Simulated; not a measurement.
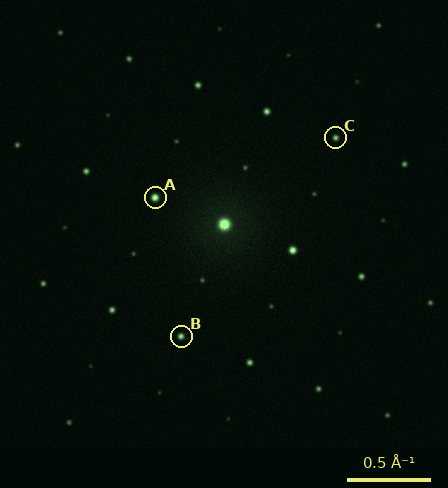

Kinematic zone-axis pattern, calculated for 200 keV electrons with B = 0.5 Å². The zone axis points towards the electron source and the pattern is seen from the source side.

The sample is MnPt3, space group Pm-3m (No. 221), a = 3.900 Å. Structure: the input geometry of an electronic-structure calculation (not necessarily at equilibrium).

Spot A is indexed -1 1 1 and spot B 0 -2 2.

Give hkl for C.

C = −A − B = 1 1 -3 (d = 1.176 Å).

Find the zone axis.

The cross product of A and B is parallel to [211]; every spot obeys hu + kv + lw = 0.

What are the spacings of A and B and the angle between them?

d(A) = 2.252 Å, d(B) = 1.379 Å, and the angle is 90.0°.

Timing: the calculation behind this took 13 s of wall time on 2 threads of Intel Xeon Platinum 8259CL (Skylake/Cascade Lake). Shared host; development build.
